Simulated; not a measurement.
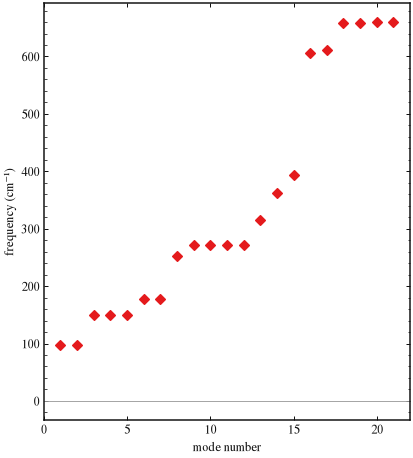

The picture above shows the zone-centre optical phonon frequencies (the three acoustic modes are left out).

Calculation: harmonic phonon frequencies at the zone centre with atoms at rest in the given cell, without the long-range term of polar modes, the three translations left out, imaginary frequencies are negative; plane waves with PAW datasets, Γ-centred k mesh. Level: PBEsol, no spin polarisation.

For which of these solids was it computed?
A. AlCu₃, Fm-3m (No. 225), 11.8 Å³/atom
B. Ti₂AlC, P6_3/mmc (No. 194), 13.6 Å³/atom
C. TaSi₂, P6_422 (No. 181), 14.3 Å³/atom

B, Ti₂AlC: modes from 97.2 to 659.5 cm⁻¹. The others give: TaSi₂, modes from 106.4 to 409.5 cm⁻¹; AlCu₃, modes from 170.5 to 309.5 cm⁻¹.

For AlCu₃, limits of the calculation: metal sensitive to the k mesh.

For TaSi₂, limits of the calculation: metal sensitive to the k mesh.

For Ti₂AlC, limits of the calculation: metal sensitive to the k mesh.

Run times: 3 timed runs behind this (PBEsol phonon) needed 1.9 to 8.9 min of wall time each, on 1 to 4 threads of various AMD EPYC processors. The hosts were shared, and the program was a development build.
